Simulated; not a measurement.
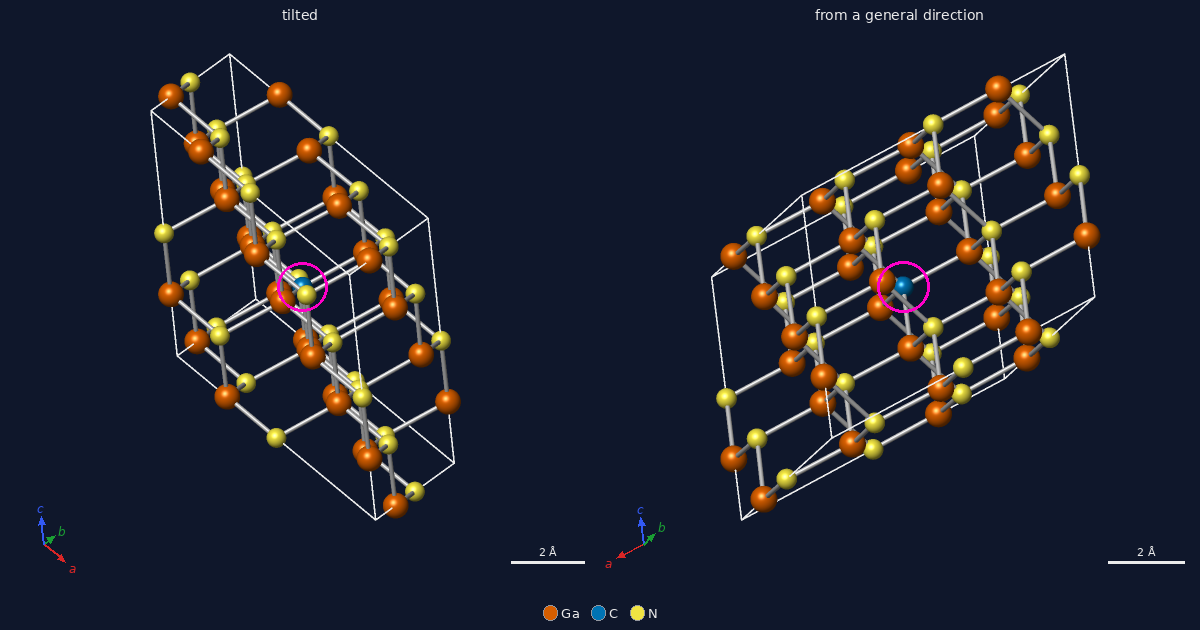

The crystal in a ball-and-stick representation, seen slightly off an axis and from a general direction. The outline marks the supercell. The host is GaN, in a cell of 32 sites, and the cell carries a charge of +1. A ring marks the defect's site.

**Identify the point defect.**

Carbon on a nitrogen site (a substitutional impurity). It is bonded to four Ga in a tetrahedral arrangement at about 2.0 Å.

The atoms were relaxed in the host's cell with DFT PBE, scalar-relativistic, plane waves, PAW.

The PBE relaxation behind this (32 atoms in its input) needed 33 s (wall time) on 4 threads of Arm Neoverse N1, with a peak memory of 1.2 GiB. The machine was shared, so the time is rough. The program was a development build.
